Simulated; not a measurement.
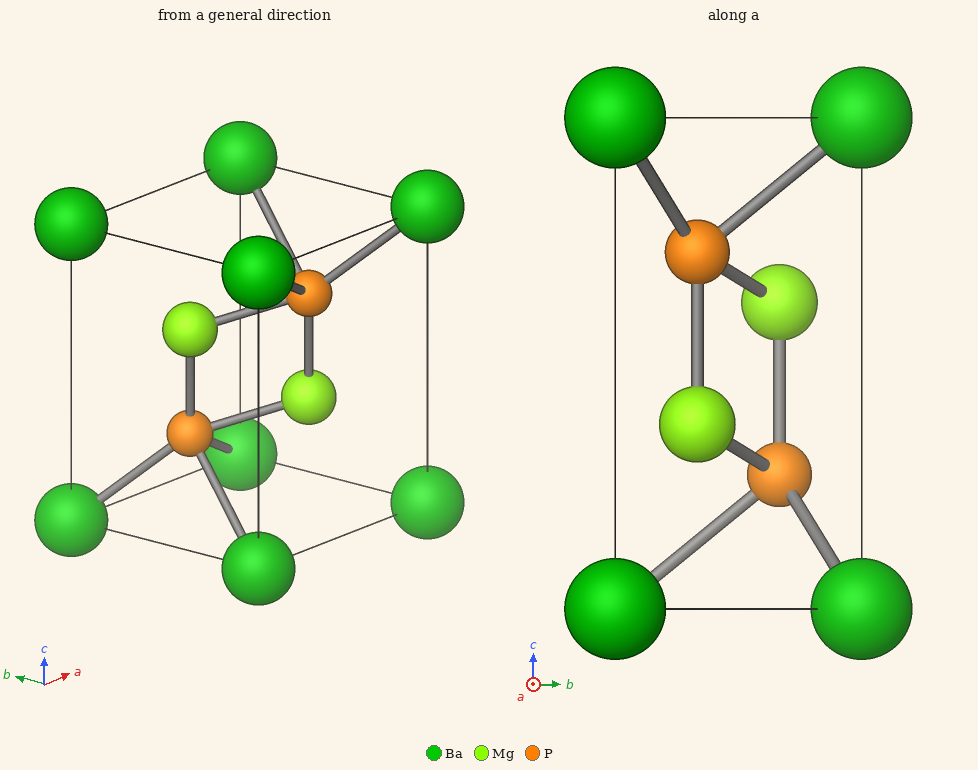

Figure: ball-and-stick view from a general direction and along the a axis. The outline marks the conventional unit cell.

The cell is given by a = 4.343 Å, b = 4.343 Å, c = 7.500 Å, α = 90.00°, β = 90.00°, γ = 120.00°.

Bonds shown: Ba–P up to 4.08 Å, Mg–P up to 3.22 Å (cut-off distances).

Question: Read off the composition.

Answer: BaMg$_{2}$P$_{2}$. The cell holds 1 Ba, 2 Mg, 2 P, counting shared atoms by their share.

Question: Give the prototype.

Answer: CaAl₂Si₂ type.

Question: Is the bonded network molecular, chain-like, layered or three-dimensional?

Answer: With all bonds counted the structure is a three-dimensional framework. Leaving out the bonds to Ba, what remains is MgP layers parallel to (001).

It goes back to a structure listed in the Materials Project. Earlier steps of the study, as a rule a relaxation of our own, may have changed the cell and positions, so they can lie some per cent off the listed ones. It went into a calculation with the program.

Time and hardware: the PBEsol phonon run behind this needed 85 s of wall time on 4 threads of Arm Neoverse V2, with a peak memory of 1.5 GiB. The host was shared with other jobs. The program was a development build.
